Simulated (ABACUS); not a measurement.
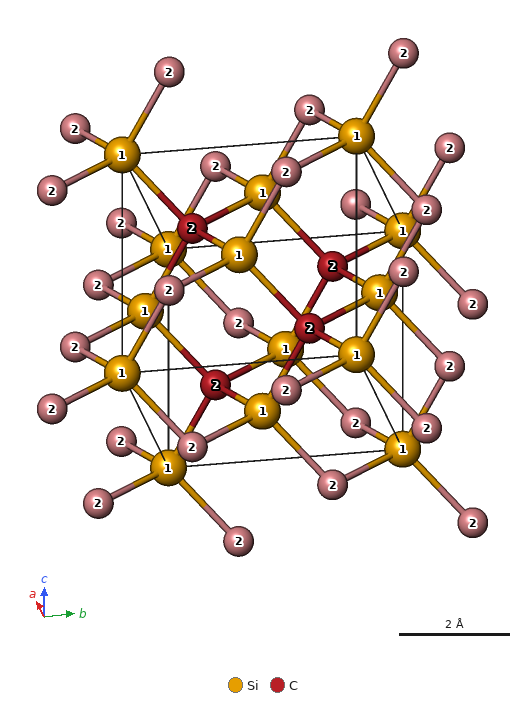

The input geometry (ball-and-stick view of the cell 4 times as large as that of the calculation, set on its symmetry axes, seen at an oblique angle; neighbours outside the cell are drawn fainter; atoms are numbered from 1 in the order of the input). Near neighbours in the crystal (not all of them lie inside the picture): Si has 4 C at 1.89 Å; C has 4 Si at 1.89 Å.

## Electronic-structure run of SiC

SiC (F-43m, 2 atoms in the cell), computed with Kohn-Sham DFT of a periodic cell, LDA, PseudoDojo NC SR 0.4.1 LDA stringent, no spin polarisation (ABACUS 3.10.1).

The structure derives from an entry of the Crystallography Open Database. It belongs to a series of runs on one base structure; here: bands on the converged density.

The program's output:
```
ABACUS v3.10.1

               Atomic-orbital Based Ab-initio Computation at UStc

 ------------------------------------------------------------------------------------

 READING GENERAL INFORMATION
                           global_out_dir = OUT.SiC/
                           global_in_card = INPUT
                               pseudo_dir = ./
                              orbital_dir = ./
                                    DSIZE = 4
                                    GSIZE = 1

 READING UNITCELL INFORMATION
                                    ntype = 2
                  lattice constant (Bohr) = 1.88973
              lattice constant (Angstrom) = 1

 READING ATOM TYPE 1
                               atom label = Si
                      L=0, number of zeta = 2
                      L=1, number of zeta = 2
                      L=2, number of zeta = 1
             number of atom for this type = 1

 READING ATOM TYPE 2
                               atom label = C
                      L=0, number of zeta = 2
                      L=1, number of zeta = 2
                      L=2, number of zeta = 1
             number of atom for this type = 1

                        TOTAL ATOM NUMBER = 2
DIRECT COORDINATES
    atom                   x                   y                   z     mag                  vx                  vy                  vz
taud_Si1            0.0000000000        0.0000000000        0.0000000000  0.0000        0.0000000000        0.0000000000        0.0000000000
taud_C1            0.7500000000        0.7500000000        0.7500000000  0.0000        0.0000000000        0.0000000000        0.0000000000

                          Volume (Bohr^3) = 139.636
                             Volume (A^3) = 20.6919

 Lattice vectors: (Cartesian coordinate: in unit of a_0)
                   +0              +2.179              +2.179
               +2.179                  +0              +2.179
               +2.179              +2.179                  +0
 Reciprocal vectors: (Cartesian coordinate: in unit of 2 pi/a_0)
            -0.229463           +0.229463           +0.229463
            +0.229463           -0.229463           +0.229463
            +0.229463           +0.229463           -0.229463
 The esolver type has been set to : ksdft_lcao

                PAO radial cut off (Bohr) = 10

 Read in pseudopotential file is Si.upf
                     pseudopotential type = NC
          exchange-correlation functional = SLAPWNOGXNOGC
                 nonlocal core correction = 1
                        valence electrons = 4
                                     lmax = 2
                           number of zeta = 2
                     number of projectors = 6
                           L of projector = 0
                           L of projector = 0
                           L of projector = 1
                           L of projector = 1
                           L of projector = 2
                           L of projector = 2
 XC functional updated to : pz
          exchange-correlation functional = PZ
                PAO radial cut off (Bohr) = 10

 Read in pseudopotential file is C.upf
                     pseudopotential type = NC
          exchange-correlation functional = SLAPWNOGXNOGC
                 nonlocal core correction = 1
                        valence electrons = 4
                                     lmax = 1
                           number of zeta = 2
                     number of projectors = 4
                           L of projector = 0
                           L of projector = 0
                           L of projector = 1
                           L of projector = 1
 XC functional updated to : pz
          exchange-correlation functional = PZ
     initial pseudo atomic orbital number = 8

 SETUP THE ELECTRONS NUMBER
            electron number of element Si = 4
      total electron number of element Si = 4
             electron number of element C = 4
       total electron number of element C = 4
            AUTOSET number of electrons:  = 8
                           occupied bands = 4
                                   NLOCAL = 26
                                   NBANDS = 14
                                   NBANDS = 14
                                   NLOCAL = 26

 SETUP THE PLANE WAVE BASIS
 energy cutoff for charge/potential (unit:Ry) = 400
            fft grid for charge/potential = [ 40, 40, 40 ]
                        fft grid division = [ 5, 5, 5 ]
        big fft grid for charge/potential = [ 8, 8, 8 ]
                                     nbxx = 128
                                     nrxx = 16000

 SETUP PLANE WAVES FOR CHARGE/POTENTIAL
                    number of plane waves = 18883
                         number of sticks = 931

 PARALLEL PW FOR CHARGE/POTENTIAL
     PROC   COLUMNS(POT)             PW
        1            233           4721
        2            232           4721
        3            233           4721
        4            233           4720
 --------------- sum -------------------
        4            931          18883
                            number of |g| = 230
                                  max |g| = 36.0149
                                  min |g| = 0.15796

----------- Double Check Mixing Parameters Begin ------------
mixing_type: broyden
mixing_beta: 0.7
mixing_gg0: 1
mixing_gg0_min: 0.1
mixing_ndim: 8
----------- Double Check Mixing Parameters End ------------

 SETUP K-POINTS
                                    nspin = 1
                                   nkstot = 102
K-POINTS DIRECT COORDINATES
 KPOINTS    DIRECT_X    DIRECT_Y    DIRECT_Z  WEIGHT
       1  0.00000000  0.00000000  0.00000000  1.0000
       2  0.05000000  0.00000000  0.05000000  1.0000
       3  0.10000000  0.00000000  0.10000000  1.0000
       4  0.15000000  0.00000000  0.15000000  1.0000
       5  0.20000000  0.00000000  0.20000000  1.0000
       6  0.25000000  0.00000000  0.25000000  1.0000
       7  0.30000000  0.00000000  0.30000000  1.0000
       8  0.35000000  0.00000000  0.35000000  1.0000
       9  0.40000000  0.00000000  0.40000000  1.0000
      10  0.45000000  0.00000000  0.45000000  1.0000
      11  0.50000000  0.00000000  0.50000000  1.0000
      12  0.50000000  0.02500000  0.52500000  1.0000
      13  0.50000000  0.05000000  0.55000000  1.0000
      14  0.50000000  0.07500000  0.57500000  1.0000
      15  0.50000000  0.10000000  0.60000000  1.0000
      16  0.50000000  0.12500000  0.62500000  1.0000
      17  0.50000000  0.15000000  0.65000000  1.0000
      18  0.50000000  0.17500000  0.67500000  1.0000
      19  0.50000000  0.20000000  0.70000000  1.0000
      20  0.50000000  0.22500000  0.72500000  1.0000
      21  0.50000000  0.25000000  0.75000000  1.0000
      22  0.48750000  0.26250000  0.75000000  1.0000
      23  0.47500000  0.27500000  0.75000000  1.0000
      24  0.46250000  0.28750000  0.75000000  1.0000
      25  0.45000000  0.30000000  0.75000000  1.0000
      26  0.43750000  0.31250000  0.75000000  1.0000
      27  0.42500000  0.32500000  0.75000000  1.0000
      28  0.41250000  0.33750000  0.75000000  1.0000
      29  0.40000000  0.35000000  0.75000000  1.0000
      30  0.38750000  0.36250000  0.75000000  1.0000
[... 72 further k points ...]

           k-point number in this process = 102
       minimum distributed K point number = 102

[... K-POINTS CARTESIAN COORDINATES: 102 rows ...]

[... K-POINTS DIRECT COORDINATES: 102 rows ...]

 SETUP PLANE WAVES FOR WAVE FUNCTIONS
     energy cutoff for wavefunc (unit:Ry) = 100
              fft grid for wave functions = [ 40, 40, 40 ]
                    number of plane waves = 2975
                         number of sticks = 271

 PARALLEL PW FOR WAVE FUNCTIONS
     PROC   COLUMNS(POT)             PW
        1             67            744
        2             67            744
        3             69            744
        4             68            743
 --------------- sum -------------------
        4            271           2975

 SET NONLOCAL PSEUDOPOTENTIAL PROJECTORS
 SET NONLOCAL PSEUDOPOTENTIAL PROJECTORS
 max number of nonlocal projetors among all species is 6

 -------------------------------------------
 NONSELF-CONSISTENT
 -------------------------------------------

 SETUP SEARCHING RADIUS FOR PROGRAM TO SEARCH ADJACENT ATOMS
                  longest orb rcut (Bohr) = 7
   longest nonlocal projector rcut (Bohr) = 1.94
                     search radius (Bohr) = 17.9
              searching radius is (Bohr)) = 17.9
         searching radius unit is (Bohr)) = 1.89
                         PeriodicBoundary = 1
                        Radius(unit:lat0) = 9.46
                                   glayer = [ 5, 5, 5 ]
                             glayer_minus = [ 4, 4, 4 ]

Find the coordinate range of the input atom(unit:lat0).
                                  min_tau = [ -17.4, -17.4, -17.4 ]
                                  max_tau = [ 20.7, 20.7, 20.7 ]
                                BoxNumber = [ 9, 9, 9 ]

 SETUP EXTENDED REAL SPACE GRID FOR GRID INTEGRATION
                          real space grid = [ 40, 40, 40 ]
                 big cell numbers in grid = [ 8, 8, 8 ]
             meshcell numbers in big cell = [ 5, 5, 5 ]
                        extended fft grid = [ 12, 12, 12 ]
                dimension of extened grid = [ 33, 33, 33 ]
                            UnitCellTotal = 125
              Atom number in sub-FFT-grid = 2
    Local orbitals number in sub-FFT-grid = 26
                                ParaV.nnr = 13729
                                 init_chg = file
 try to read charge from file
 Read in the charge density: OUT.SiC//SiC-CHARGE-DENSITY.restart

 LCAO ALGORITHM --------------- ION=   1  ELEC=   1--------------------------------
[... levels at 102 k points of this process ...]

 Density error is 0.00000000000
----------------------------------------------------------
     Energy           Rydberg                 eV
----------------------------------------------------------
 E_KohnSham     -20.6446277919       -280.8845710593
 E_KS(sigma->0) -20.6446277836       -280.8845709457
 E_Harris       -20.6446277919       -280.8845710593
 E_band         1.9572593810         26.6298800455
 E_one_elec     5.5557643755         75.5900522523
 E_Hartree      2.2807637248         31.0313824484
 E_xc           -7.5499341060        -102.7221233656
 E_Ewald        -20.9312217695       -284.7838821670
 E_entropy(-TS) -0.0000000167        -0.0000002273
 E_descf        0.0000000000         0.0000000000
 E_exx          0.0000000000         0.0000000000
 E_Fermi        0.7326114031         9.9676895014
----------------------------------------------------------

 charge density convergence is achieved
 final etot is -280.88457106 eV
 EFERMI = 9.9676895014 eV

 STATE ENERGY(eV) AND OCCUPATIONS    NSPIN == 1
 1/102 kpoint (Cartesian) = 0.0000 0.0000 0.0000 (600 pws)
       1       -5.98708      0.0196078
       2        9.26980      0.0196078
       3        9.26980      0.0196078
       4        9.26980      0.0196078
       5        16.4444    1.08856e-58
       6        16.4444    1.08856e-58
       7        16.4444    1.08856e-58
       8        16.5160    2.59971e-59
       9        23.8302        0.00000
      10        23.8302        0.00000
      11        26.3270        0.00000
      12        28.6751        0.00000
      13        28.6751        0.00000
      14        28.6751        0.00000

 2/102 kpoint (Cartesian) = 0.0000 0.022946 0.0000 (597 pws)
       1       -5.92661      0.0196078
       2        9.07544      0.0196078
       3        9.13739      0.0196078
       4        9.13739      0.0196078
       5        16.2503    5.27559e-57
       6        16.6378    2.27300e-60
       7        16.6378    2.27300e-60
       8        16.7084    5.54012e-61
       9        23.1344        0.00000
      10        23.9032        0.00000
      11        26.5674        0.00000
      12        28.7719        0.00000
      13        28.7719        0.00000
      14        29.4385        0.00000

 3/102 kpoint (Cartesian) = 0.0000 0.045893 0.0000 (598 pws)
       1       -5.74307      0.0196078
       2        8.55278      0.0196078
       3        8.78608      0.0196078
       4        8.78608      0.0196078
       5        15.7460    1.26647e-52
       6        17.1440    9.12106e-65
       7        17.1686    5.56876e-65
       8        17.1686    5.56876e-65
       9        21.7692        0.00000
      10        24.1214        0.00000
      11        27.2856        0.00000
      12        29.0753        0.00000
      13        29.0753        0.00000
      14        30.9698        0.00000

 4/102 kpoint (Cartesian) = 0.0000 0.068839 0.0000 (598 pws)
       1       -5.43260      0.0196078
       2        7.81526      0.0196078
       3        8.31179      0.0196078
       4        8.31179      0.0196078
       5        15.0313    2.04418e-46
       6        17.4116    4.32005e-67
       7        17.9315    1.31829e-71
       8        17.9315    1.31829e-71
       9        20.6563        0.00000
      10        24.4832        0.00000
      11        28.3525        0.00000
      12        29.6084        0.00000
      13        29.6084        0.00000
      14        32.4582        0.00000

 5/102 kpoint (Cartesian) = 0.0000 0.091785 0.0000 (594 pws)
       1       -4.99395      0.0196078
       2        6.94560      0.0196078
       3        7.80082      0.0196078
       4        7.80082      0.0196078
       5        14.1946    3.78405e-39
       6        16.8499    3.27031e-62
       7        18.8264    2.22031e-79
       8        18.8264    2.22031e-79
       9        20.5926        0.00000
      10        24.9852        0.00000
      11        29.5942        0.00000
      12        30.3713        0.00000
      13        30.3713        0.00000
      14        33.5597        0.00000

 6/102 kpoint (Cartesian) = 0.0000 0.11473 0.0000 (592 pws)
       1       -4.43196      0.0196078
       2        5.98743      0.0196078
       3        7.31147      0.0196078
       4        7.31147      0.0196078
       5        13.2985    2.29603e-31
       6        15.8277    2.46961e-53
       7        19.7789    1.18463e-87
       8        19.7789    1.18463e-87
       9        21.2975        0.00000
      10        25.6208        0.00000
      11        30.7862        0.00000
      12        31.2990        0.00000
      13        31.2990        0.00000
      14        34.4724        0.00000

[... levels at 96 further k points ...]

 --------------------------------------------
 !FINAL_ETOT_IS -280.8845710593204 eV
 --------------------------------------------

 Output bands in file: OUT.SiC/BANDS_1.dat
```

Standard output:
```
ABACUS v3.10.1

               Atomic-orbital Based Ab-initio Computation at UStc

 dft_functional readin is: pz
 dft_functional in pseudopot file is: SLAPWNOGXNOGC
 Please make sure this is what you need
 dft_functional readin is: pz
 dft_functional in pseudopot file is: SLAPWNOGXNOGC
 Please make sure this is what you need
 UNIFORM GRID DIM        : 40 * 40 * 40
 UNIFORM GRID DIM(BIG)   : 8 * 8 * 8
 ---------------------------------------------------------
 ---------------------------------------------------------
 SPIN    KPOINTS         PROCESSORS  THREADS     NBASE
 1       102             4           4           26
 ---------------------------------------------------------
 Use Systematically Improvable Atomic bases
 ---------------------------------------------------------
 ELEMENT ORBITALS        NBASE       NATOM       XC
 Si      2s2p1d-7au      13          1
 C       2s2p1d-6au      13          1
 ---------------------------------------------------------
 Initial plane wave basis and FFT box
 ---------------------------------------------------------
 -------------------------------------------
 NONSELF-CONSISTENT :
 -------------------------------------------
 START CHARGE      : file
 ITER       ETOT/eV          EDIFF/eV         DRHO     TIME/s
 GE1     -2.80884571e+02   0.00000000e+00   0.0000e+00   0.22
```

This output came from the following input.

Input:
```
INPUT_PARAMETERS
suffix              SiC
calculation         nscf
basis_type          lcao
pseudo_dir          ./
orbital_dir         ./
symmetry            -1
dft_functional      pz
ecutwfc             100.0
pseudo_rcut         10
nspin               1
nbands              14
ks_solver           genelpa
smearing_method     fd
smearing_sigma      0.00367493
scf_thr             1e-07
scf_nmax            100
mixing_type         broyden
mixing_beta         0.7
init_chg            file
out_band            1
```

File STRU:
```
ATOMIC_SPECIES
Si 28.0850 Si.upf
C 12.0110 C.upf

NUMERICAL_ORBITAL
Si_confined-atom_7au_2s2p1d.orb
C_confined-atom_6au_2s2p1d.orb

LATTICE_CONSTANT
1.8897261246

LATTICE_VECTORS
0.0000000000 2.1790000000 2.1790000000
2.1790000000 0.0000000000 2.1790000000
2.1790000000 2.1790000000 0.0000000000

ATOMIC_POSITIONS
Direct

Si
0.0
1
0.0000000000 0.0000000000 0.0000000000 1 1 1

C
0.0
1
0.7500000000 0.7500000000 0.7500000000 1 1 1
```

File KPT:
```
K_POINTS
12
Line
0.00000000 0.00000000 0.00000000 10 // G
0.50000000 0.00000000 0.50000000 10 // X
0.50000000 0.25000000 0.75000000 10 // W
0.37500000 0.37500000 0.75000000 10 // K
0.00000000 0.00000000 0.00000000 10 // G
0.50000000 0.50000000 0.50000000 10 // L
0.62500000 0.25000000 0.62500000 10 // U
0.50000000 0.25000000 0.75000000 10 // W
0.50000000 0.50000000 0.50000000 10 // L
0.37500000 0.37500000 0.75000000 1 // K
0.62500000 0.25000000 0.62500000 10 // U
0.50000000 0.00000000 0.50000000 1 // X
```

Launch command:
```bash
OMP_NUM_THREADS=1 mpirun -np 4 abacus > log
```

Summary:

```tsv
quantity	value
outcome	converged
space group (tolerance 0.01 Å)	F-43m (216)
electrons treated	8
Fermi energy of the self-consistent step	10.009 eV
gap on the band path	1.34 eV
hardware	4 threads of Intel Xeon (Sapphire Rapids), 16 GiB of memory available, shared host
wall time	0.57 s (CPU time 1.9 s)
peak memory	0.4 GiB
```

Points of doubt noted for this run: home made orbitals.
